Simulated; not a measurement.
Ta23N24: single-point calculation (part 3 of 3)

Ta23N24 (defect cell, 47 atoms in the cell); DFT PBE, scalar-relativistic, plane waves, PAW, spin-polarised; cutoff 420 eV, 2×2×2 k-mesh, Gaussian smearing of 0.05 eV, collinear spins. The structure derives from an entry of the Crystallography Open Database.

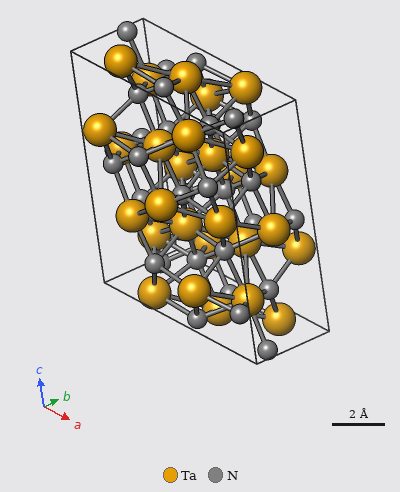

**Figure 1.** The input geometry (ball-and-stick view of the cell of the calculation, seen slightly off an axis). An atom can appear more than once, as a periodic image.

**What the program printed, continued**
```
  k-point 0 ↑: bands = ["-47.1227", "-47.1078", "-47.0687", "-47.0548", "-46.8398", "-46.8023", "-46.7678", "-46.7393", "-46.7282", "-46.7246", "-46.7106", "-46.6853", "-46.6798", "-46.6622", "-46.6437", "-46.6407", "-46.6038", "-46.5944", "-46.5572", "-46.5382", "-46.5108", "-46.4953", "-46.4876", "-15.0692", "-14.9765", "-14.8976", "-14.7888", "-14.7436", "-14.2437", "-14.1659", "-14.1318", "-14.0935", "-14.0879", "-14.0323", "-14.0175", "-14.0143", "-13.9896", "-13.9876", "-13.9756", "-13.9583",
      "-13.9432", "-13.9189", "-13.8964", "-13.8842", "-13.8738", "-13.8675", "-13.8644", "-13.7897", "-13.7552", "-13.7542", "-13.7187", "-13.6824", "-13.6597", "-13.6335", "-13.6161", "-13.6016", "-13.5580", "-13.5506", "-13.5305", "-13.5100", "-13.5071", "-13.4987", "-13.4803", "-13.4357", "-13.4062", "-13.3241", "-13.3184", "-13.2914", "-13.2771", "-13.2086", "-13.1826", "-13.1691", "-13.1487", "-13.1436", "-13.1179", "-13.1080", "-13.1017", "-13.0821", "-13.0569", "-13.0501",
      "-13.0401", "-12.9921", "-12.9834", "-12.9264", "-12.9107", "-12.8927", "-12.8294", "-12.3137", "-12.2686", "-12.2384", "-12.1718", "-12.1544", "3.3011", "4.6291", "4.8168", "4.8473", "5.0946", "5.1068", "5.2044", "5.2285", "5.3342", "5.3733", "5.3779", "5.3909", "5.4088", "5.4595", "5.4775", "5.5108", "5.5425", "5.5577", "5.6760", "5.6886", "5.9910", "6.1562", "6.4391", "6.7357", "12.1543", "12.3757", "13.2580", "13.2954",
      "13.3826", "13.4121", "13.4728", "13.4906", "13.5084", "13.5389", "13.5533", "13.6036", "13.6278", "13.6464", "13.6557", "13.7186", "13.7718", "13.8214", "13.8676", "13.9863", "14.0516", "14.2179", "14.3287", "14.3496", "14.6265", "14.7396", "14.8759", "14.9241", "14.9470", "14.9917", "15.1126", "15.1695", "15.2188", "15.2214", "15.2643", "15.2937", "15.4418", "15.4679", "15.4709", "15.6121", "15.7576", "15.7689", "15.8777", "15.9158",
      "16.0004", "16.0702", "16.0887", "16.1343", "16.1709", "16.2017", "16.2345", "16.2935", "16.3559", "16.5367", "16.5886", "16.6593", "16.9444", "16.9557", "16.9993", "17.0066", "17.1541", "17.2819", "17.5027", "17.7442", "17.7553", "17.8753", "17.8999", "17.9654", "17.9930", "18.1089", "18.2329", "18.3181", "18.4056", "18.5988", "18.6585", "18.9717", "20.1423", "20.1492", "20.2212", "20.2417", "20.2856", "20.3328", "20.3477", "20.3853",
      "20.3856", "20.4993", "20.5436", "20.5733", "20.6157", "20.6814", "20.7890", "20.8493", "21.1870", "21.3087", "21.3555", "21.3751", "21.4127", "21.4644", "21.5104", "21.7326", "21.7880", "22.0281", "22.4197", "22.5168", "22.6401", "23.2216", "23.2356", "23.4089", "23.4206", "23.5370", "23.6945", "23.7663", "23.9542", "24.0097", "24.0514", "24.2175", "24.2818", "24.4634", "24.5350", "24.5833", "24.6676", "24.7155", "24.7184", "24.7616",
      "24.7747", "24.7966", "24.8254", "24.9699", "25.0409", "25.0760", "25.1113", "25.2765", "25.4763", "25.5027", "25.5320", "25.5362", "25.6191", "25.6228", "25.7171", "25.8329", "25.8889", "25.8963"]
  k-point 1 ↑: bands = ["-47.1225", "-47.1079", "-47.0687", "-47.0548", "-46.8396", "-46.8027", "-46.7677", "-46.7412", "-46.7289", "-46.7245", "-46.6996", "-46.6937", "-46.6819", "-46.6609", "-46.6419", "-46.6416", "-46.6040", "-46.5912", "-46.5664", "-46.5306", "-46.5088", "-46.5001", "-46.4862", "-15.0370", "-15.0288", "-14.8686", "-14.7983", "-14.7428", "-14.2279", "-14.1650", "-14.1594", "-14.0920", "-14.0741", "-14.0446", "-14.0317", "-14.0150", "-14.0038", "-13.9710", "-13.9625", "-13.9563",
      "-13.9455", "-13.9256", "-13.9216", "-13.8657", "-13.8642", "-13.8478", "-13.8009", "-13.7902", "-13.7691", "-13.7591", "-13.7377", "-13.7191", "-13.6594", "-13.6437", "-13.6396", "-13.6150", "-13.6091", "-13.5722", "-13.5279", "-13.5176", "-13.5110", "-13.4292", "-13.4123", "-13.3819", "-13.3668", "-13.3461", "-13.3348", "-13.3208", "-13.2594", "-13.2357", "-13.2115", "-13.2012", "-13.1576", "-13.1354", "-13.1173", "-13.1081", "-13.0752", "-13.0509", "-13.0432", "-13.0186",
      "-13.0106", "-12.9978", "-12.9908", "-12.9767", "-12.9706", "-12.8598", "-12.8323", "-12.3049", "-12.2875", "-12.2243", "-12.1767", "-12.1533", "3.6801", "3.8619", "4.8873", "4.9764", "5.0443", "5.0675", "5.1027", "5.2323", "5.2811", "5.3073", "5.3142", "5.3256", "5.3961", "5.4568", "5.5472", "5.5757", "5.7189", "5.7254", "5.8707", "5.9633", "6.0393", "6.1775", "6.3633", "6.4686", "12.4994", "12.6807", "12.7373", "12.8241",
      "12.9317", "13.1380", "13.2191", "13.2400", "13.4322", "13.4355", "13.4803", "13.4831", "13.6664", "13.7004", "13.7513", "13.7730", "13.9447", "13.9690", "13.9777", "14.0369", "14.2225", "14.4025", "14.4317", "14.4506", "14.5478", "14.6354", "14.8055", "14.9012", "14.9772", "15.0586", "15.1447", "15.1942", "15.2323", "15.4244", "15.4575", "15.5406", "15.5879", "15.6349", "15.7704", "15.8180", "15.9349", "15.9511", "16.0318", "16.0744",
      "16.0985", "16.1626", "16.1979", "16.2035", "16.3427", "16.3738", "16.5224", "16.5516", "16.5665", "16.5893", "16.6720", "16.6964", "16.7670", "16.9155", "17.0193", "17.0660", "17.0959", "17.2164", "17.2229", "17.3183", "17.4039", "17.4543", "17.5122", "17.5791", "17.6752", "17.7144", "17.8875", "18.0586", "18.2347", "18.3947", "19.1803", "19.2673", "19.3400", "19.6964", "19.8503", "19.9956", "20.2597", "20.2980", "20.3139", "20.3274",
      "20.3720", "20.4393", "20.4573", "20.5027", "20.5750", "20.6022", "20.6943", "20.9795", "21.0336", "21.6874", "21.8326", "21.9068", "22.0900", "22.0934", "22.1648", "22.1827", "22.4683", "22.5712", "22.6051", "22.6751", "22.7411", "22.8280", "22.8652", "23.1212", "23.3418", "23.3802", "23.4417", "23.4765", "23.7123", "23.8279", "23.9560", "24.0597", "24.0971", "24.1829", "24.3599", "24.4201", "24.4812", "24.5380", "24.5807", "24.6336",
      "24.6450", "25.0563", "25.0577", "25.1605", "25.1853", "25.1979", "25.2788", "25.3114", "25.3541", "25.4084", "25.4508", "25.5198", "25.5617", "25.9339", "25.9618", "25.9937", "26.2062", "26.2548"]
  k-point 2 ↑: bands = ["-47.1212", "-47.1068", "-47.0687", "-47.0553", "-46.8019", "-46.8012", "-46.7670", "-46.7638", "-46.7501", "-46.7411", "-46.7313", "-46.7298", "-46.6782", "-46.6659", "-46.5975", "-46.5895", "-46.5837", "-46.5630", "-46.5577", "-46.5348", "-46.5327", "-46.5144", "-46.5101", "-14.8048", "-14.7515", "-14.6372", "-14.6246", "-14.5496", "-14.5247", "-14.4868", "-14.4631", "-14.4391", "-14.4284", "-14.2142", "-14.1231", "-14.1125", "-14.0846", "-14.0752", "-14.0369", "-14.0209",
      "-14.0019", "-13.9886", "-13.9333", "-13.9028", "-13.8791", "-13.8710", "-13.8365", "-13.8032", "-13.7881", "-13.7792", "-13.7715", "-13.7226", "-13.6965", "-13.6800", "-13.6601", "-13.5829", "-13.5247", "-13.4740", "-13.4155", "-13.4126", "-13.3857", "-13.3717", "-13.3426", "-13.3248", "-13.2693", "-13.2364", "-13.2203", "-13.2004", "-13.1848", "-13.1621", "-13.1345", "-13.1100", "-13.0979", "-13.0813", "-13.0721", "-13.0542", "-13.0449", "-13.0234", "-13.0193", "-12.9733",
      "-12.9656", "-12.9413", "-12.7274", "-12.7214", "-12.6577", "-12.6540", "-12.6007", "-12.5881", "-12.5541", "-12.5451", "-12.5295", "-12.5267", "4.0482", "4.1482", "4.6484", "4.7488", "4.8767", "4.9884", "5.0185", "5.0666", "5.0926", "5.1466", "5.3260", "5.4447", "5.5147", "5.5700", "5.6571", "5.6968", "5.7937", "5.8424", "5.9126", "5.9470", "5.9586", "6.0889", "6.2281", "6.3575", "12.8270", "12.8432", "12.9186", "12.9917",
      "12.9973", "13.0725", "13.1185", "13.1749", "13.2422", "13.3871", "13.5222", "13.6677", "13.9205", "13.9517", "13.9686", "14.0539", "14.0617", "14.1003", "14.2929", "14.3683", "14.3923", "14.4958", "14.5710", "14.6524", "14.6902", "14.7404", "14.7913", "14.9152", "14.9784", "14.9946", "15.0348", "15.1386", "15.1575", "15.3150", "15.4405", "15.4673", "15.5321", "15.5778", "15.5974", "15.6214", "15.7137", "15.7841", "15.8089", "15.9055",
      "16.0318", "16.0445", "16.0867", "16.1593", "16.2150", "16.2548", "16.3898", "16.4305", "16.5049", "16.5723", "16.6182", "16.6720", "16.7059", "16.7815", "16.7973", "16.8544", "16.9473", "17.0222", "17.0924", "17.1586", "17.2266", "17.3026", "17.3894", "17.5950", "17.6607", "17.7422", "17.8465", "18.0177", "18.7961", "18.8614", "18.9379", "18.9544", "19.0367", "19.2485", "19.3370", "19.4078", "19.5468", "19.7210", "20.0378", "20.5930",
      "20.6353", "20.7460", "20.8090", "20.8368", "20.9084", "21.0397", "21.0957", "21.2607", "21.3541", "21.3683", "21.5809", "21.7420", "21.8293", "21.9940", "22.1458", "22.2887", "22.4025", "22.5828", "22.6453", "22.7299", "22.8614", "23.0674", "23.0919", "23.1937", "23.2641", "23.3897", "23.5221", "23.5623", "23.6863", "23.7634", "23.9526", "23.9785", "24.1555", "24.2846", "24.4350", "24.5470", "24.7079", "24.7586", "24.8623", "24.9005",
      "24.9868", "25.0235", "25.0988", "25.2047", "25.2557", "25.2798", "25.3128", "25.3824", "25.4780", "25.5690", "25.6072", "25.6220", "25.7607", "25.8032", "26.0007", "26.0178", "26.1004", "26.1576"]
  k-point 7 ↓: bands = ["-47.1214", "-47.1075", "-47.0692", "-47.0552", "-46.8166", "-46.8026", "-46.7976", "-46.7428", "-46.7329", "-46.7235", "-46.7019", "-46.6935", "-46.6893", "-46.6654", "-46.6391", "-46.6367", "-46.6016", "-46.5841", "-46.5289", "-46.5185", "-46.5151", "-46.5140", "-46.5084", "-15.0095", "-14.9557", "-14.8785", "-14.8254", "-14.8123", "-14.3208", "-14.2434", "-14.1688", "-14.1426", "-14.0480", "-14.0098", "-14.0039", "-13.9997", "-13.9848", "-13.9558", "-13.9523", "-13.9295",
      "-13.9281", "-13.9108", "-13.8793", "-13.8556", "-13.8305", "-13.8030", "-13.7907", "-13.7624", "-13.7518", "-13.7241", "-13.6720", "-13.6603", "-13.6570", "-13.6326", "-13.6269", "-13.6113", "-13.5973", "-13.5860", "-13.5724", "-13.5628", "-13.5598", "-13.5550", "-13.4489", "-13.4105", "-13.3895", "-13.3854", "-13.3641", "-13.3279", "-13.3100", "-13.2364", "-13.2295", "-13.2208", "-13.1472", "-13.1393", "-13.1300", "-13.1009", "-13.0633", "-13.0541", "-13.0327", "-13.0112",
      "-12.9746", "-12.9588", "-12.9509", "-12.9370", "-12.9232", "-12.9077", "-12.8497", "-12.2708", "-12.2522", "-12.2143", "-12.2115", "-12.1928", "4.4551", "4.5974", "4.6696", "4.6993", "4.7278", "4.7541", "4.8211", "4.9618", "5.2442", "5.2819", "5.2895", "5.4349", "5.4537", "5.5186", "5.5198", "5.5339", "5.5647", "5.6797", "5.6863", "5.7229", "6.0029", "6.1304", "6.5160", "6.6512", "11.9925", "12.0404", "13.2742", "13.3147",
      "13.4367", "13.4873", "13.4886", "13.4893", "13.6966", "13.8228", "13.8413", "13.8927", "13.9698", "13.9974", "14.0294", "14.0637", "14.0655", "14.1020", "14.1843", "14.3180", "14.4212", "14.4466", "14.7421", "14.7491", "14.8275", "14.9065", "15.1081", "15.1414", "15.1668", "15.2392", "15.3125", "15.3204", "15.3544", "15.3917", "15.4104", "15.4503", "15.4683", "15.4798", "15.5521", "15.5960", "15.6145", "15.6351", "15.7334", "15.7528",
      "15.8374", "15.9614", "16.0271", "16.0588", "16.0973", "16.1403", "16.1753", "16.2630", "16.2659", "16.3260", "16.3574", "16.4499", "16.5974", "16.6084", "16.7199", "16.7395", "16.7547", "16.7958", "16.8196", "16.9523", "17.2352", "17.3068", "17.3862", "17.3899", "17.4426", "17.5548", "17.6053", "17.7145", "17.9098", "17.9620", "18.0667", "18.1197", "18.2117", "19.4345", "19.9285", "20.0130", "20.1045", "20.1286", "20.2583", "20.5120",
      "20.6257", "20.6643", "20.6764", "21.1203", "21.4057", "21.4855", "21.5574", "21.6256", "21.8630", "21.9199", "21.9216", "21.9670", "22.0554", "22.2617", "22.3265", "22.3544", "22.6781", "22.7668", "22.9029", "22.9825", "23.0283", "23.2516", "23.2592", "23.2810", "23.3654", "23.4579", "23.4733", "23.5483", "23.6612", "23.6902", "23.8151", "23.9643", "24.1846", "24.3411", "24.4736", "24.4987", "24.5494", "24.5744", "24.7266", "24.7885",
      "24.8956", "24.9036", "25.2016", "25.3459", "25.4728", "25.4988", "25.5343", "25.5936", "25.6111", "25.6476", "25.7121", "25.7168", "25.7757", "25.8133", "25.8576", "26.0792", "26.1757", "26.2089"]
--- Löwdin populations: 47 sites ---
  site symbol       q [e]    m [muB]
     0     Ta     12.2232     0.0000
     1     Ta     12.1193    -0.0000
     2     Ta     12.2345    -0.0000
     3     Ta     12.2746     0.0000
     4     Ta     12.1850    -0.0000
     5     Ta     12.2618     0.0000
     6     Ta     12.2618     0.0000
     7     Ta     12.2744     0.0000
     8     Ta     12.1854    -0.0000
     9     Ta     12.2338    -0.0000
    10     Ta     12.1183    -0.0000
    11     Ta     12.0432    -0.0000
    12     Ta     12.0393    -0.0000
    13     Ta     12.2434    -0.0000
    14     Ta     12.2395    -0.0000
    15     Ta     12.2477    -0.0000
    16     Ta     12.2570    -0.0000
    17     Ta     12.2449     0.0000
    18     Ta     12.2446     0.0000
    19     Ta     12.2479     0.0000
    20     Ta     12.2583    -0.0000
    21     Ta     12.2396    -0.0000
    22     Ta     12.2436    -0.0000
    23      N      5.6974     0.0000
    24      N      5.6971     0.0000
    25      N      5.6798     0.0000
    26      N      5.6738     0.0000
    27      N      5.6804     0.0000
    28      N      5.6805     0.0000
    29      N      5.6799     0.0000
    30      N      5.6736     0.0000
    31      N      5.6969     0.0000
    32      N      5.6970     0.0000
    33      N      5.6532     0.0000
    34      N      5.6967     0.0000
    35      N      5.6908     0.0000
    36      N      5.6848     0.0000
    37      N      5.6784     0.0000
    38      N      5.6775     0.0000
    39      N      5.6818     0.0000
    40      N      5.6818     0.0000
    41      N      5.6785     0.0000
    42      N      5.6776     0.0000
    43      N      5.6851     0.0000
    44      N      5.6907     0.0000
    45      N      5.7317     0.0000
    46      N      5.6860     0.0000
  spilling = 0.003885 (of n_electrons = 419.000000)
--- Bader charges: 47 sites ---
  site symbol  charge [e]  shift [e]    m [muB]
     0     Ta      1.7816     0.0012     0.0000
     1     Ta      1.8542     0.0009     0.0000
     2     Ta      1.6722     0.0004     0.0000
     3     Ta      1.6211     0.0001     0.0000
     4     Ta      1.7655     0.0011     0.0000
     5     Ta      1.6556     0.0007     0.0000
     6     Ta      1.6554     0.0007     0.0000
     7     Ta      1.6213     0.0001     0.0000
     8     Ta      1.7647     0.0011     0.0000
     9     Ta      1.6735     0.0004     0.0000
    10     Ta      1.8559     0.0009     0.0000
    11     Ta      2.0116     0.0010     0.0000
    12     Ta      1.9982     0.0006     0.0000
    13     Ta      1.6788     0.0006     0.0000
    14     Ta      1.6867     0.0006     0.0000
    15     Ta      1.6665     0.0005     0.0000
    16     Ta      1.6553     0.0005     0.0000
    17     Ta      1.6717     0.0006     0.0000
    18     Ta      1.6720     0.0006     0.0000
    19     Ta      1.6658     0.0005     0.0000
    20     Ta      1.6531     0.0005     0.0000
    21     Ta      1.6866     0.0006     0.0000
    22     Ta      1.6781     0.0006     0.0000
    23      N     -1.6233     0.0017     0.0000
    24      N     -1.6649     0.0001     0.0000
    25      N     -1.6650     0.0005     0.0000
    26      N     -1.6545     0.0005     0.0000
    27      N     -1.6544     0.0004     0.0000
    28      N     -1.6545     0.0004     0.0000
    29      N     -1.6656     0.0005     0.0000
    30      N     -1.6547     0.0005     0.0000
    31      N     -1.6652     0.0001     0.0000
    32      N     -1.6232     0.0017     0.0000
    33      N     -1.6110     0.0020     0.0000
    34      N     -1.6823     0.0002     0.0000
    35      N     -1.6747     0.0001     0.0000
    36      N     -1.6028     0.0015     0.0000
    37      N     -1.6518     0.0004     0.0000
    38      N     -1.6691     0.0005     0.0000
    39      N     -1.6531     0.0003     0.0000
    40      N     -1.6531     0.0003     0.0000
    41      N     -1.6520     0.0004     0.0000
    42      N     -1.6692     0.0005     0.0000
    43      N     -1.6026     0.0015     0.0000
    44      N     -1.6747     0.0001     0.0000
    45      N     -1.6512     0.0013     0.0000
    46      N     -1.6723     0.0004     0.0000
  estimated error of the sums over rays = 1.0e-3 e
```

**Summary**

| quantity | value |
| --- | --- |
| outcome | converged |
| electrons treated | 419 |
| free energy | −237677.7868 eV |
| Fermi energy | 21.497 eV |
| gap on the k-point mesh | none (metallic) |
| net moment of the cell | 0.00 μB |
| integrated absolute moment | 0.00 μB |
| largest force (length of the vector) | 0.036 eV/Å |
| hardware | 8 threads of Arm Neoverse V2, 24 GiB of memory available, shared host |
| wall time | 2 min (CPU time 16 min) |
| peak memory | 4.7 GiB |

**Notes**

Warnings of the run: starting moments were lost or changed. Spin–orbit coupling is left out, which matters for Ta.
